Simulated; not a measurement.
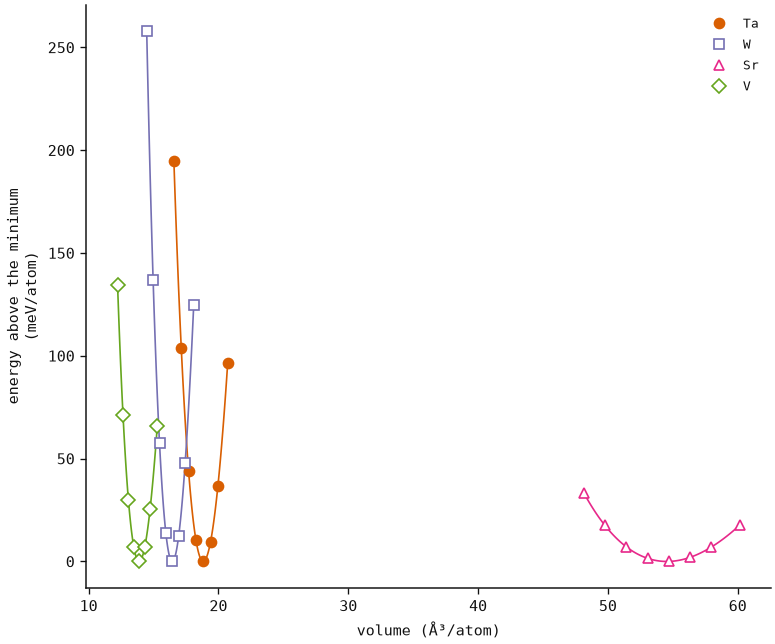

Method: third-order Birch-Murnaghan fit to density functional energies at scaled volumes of the given relaxed cell, shape and atoms relaxed at each volume (as far as symmetry leaves them free); energies count from the fitted minimum; plane waves with PAW datasets, Γ-centred k mesh. Level: PBE, no spin polarisation.

- wave cutoff: 420 eV
- occupations: Gaussian
- smearing width: 0.1 eV

**Figure.** Energy above the minimum against volume, with one curve for each element, for Sr, Ta, V and W (all in space group Fm-3m (No. 225)).

Settings that differ: Ta: k mesh 18×18×18; W: k mesh 18×18×18; Sr: k mesh 12×12×12; V: k mesh 18×18×18.

The fitted equilibrium volumes, smallest first, are V 13.89, W 16.44, Ta 18.83, Sr 54.54 Å³/atom. The fitted bulk moduli, smallest first, are Sr 12, V 176, Ta 190, W 283 GPa.

Input of one of the runs behind the figure:
```
crystal:
  lattice:
    - [0.0, 2.8871372186, 2.8871372186]
    - [2.8871372186, 0.0, 2.8871372186]
    - [2.8871372186, 2.8871372186, 0.0]
  atoms:
    - { symbol: Sr, position: [0.0, 0.0, 0.0] }
basis:
  ecutwfc: 420
kpoints:
  mp_grid: { grid: [12, 12, 12] }
hamiltonian:
  xc: pbe
scf:
  occupations: { method: gaussian, width: 0.1 }
output:
  forces: true
  stress: true
  eigenvalues: true
```

Command:
```bash
dft run input.yaml --threads 1 --pin off --max-ram 2560MiB --backend cpu --events-out ev --progress --plain --runs-dir out
```

Wall-clock times, where recorded: PBE single point (28 runs), 1.4 to 3.5 s each; PBE cell relaxation (4 runs), 8.7 to 11 s each. They ran on one thread of Arm Neoverse V1 or Arm Neoverse V2. This isn't a like-for-like benchmark. The hosts were shared, and the program was a development build.
